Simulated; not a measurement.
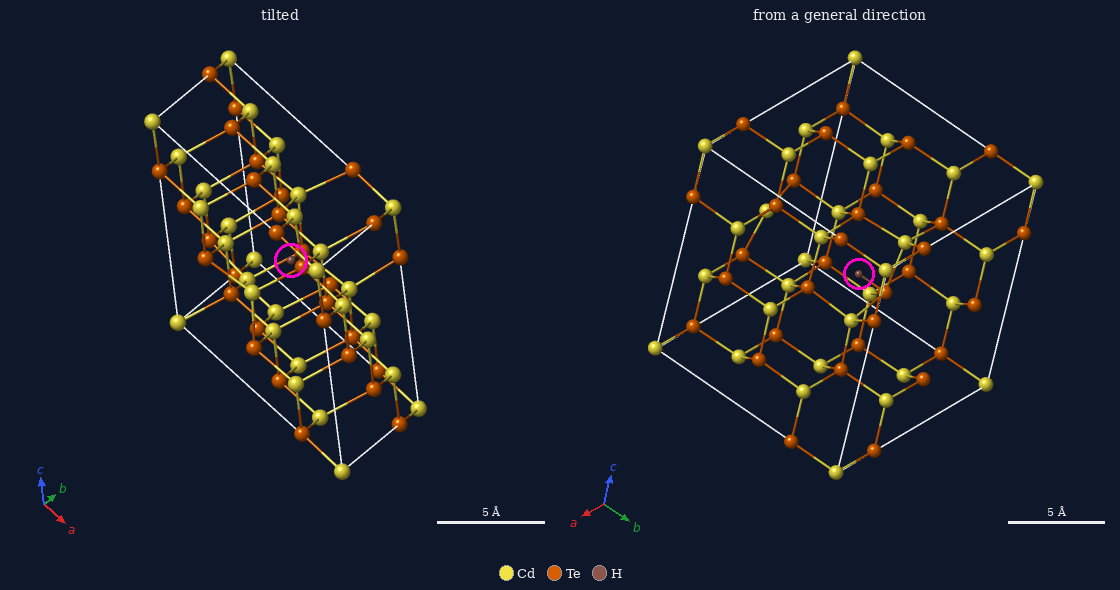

An orthographic ball-and-stick view of the structure, slightly off an axis and from a general direction. The outline marks the supercell. The host is CdTe, in a cell of 32 sites, and the cell carries a charge of +1. A ring marks the defect's site.

Describe the defect.

Answer. An interstitial hydrogen atom. It is bonded to one Te at about 1.7 Å.

The atoms were relaxed in the host's cell with the program, DFT PBE, scalar-relativistic, plane waves, PAW.

Timing: the PBE relaxation behind this took 3.5 min of wall time on 4 threads of Intel Xeon 6975P-C (Granite Rapids). Shared machine; development build.
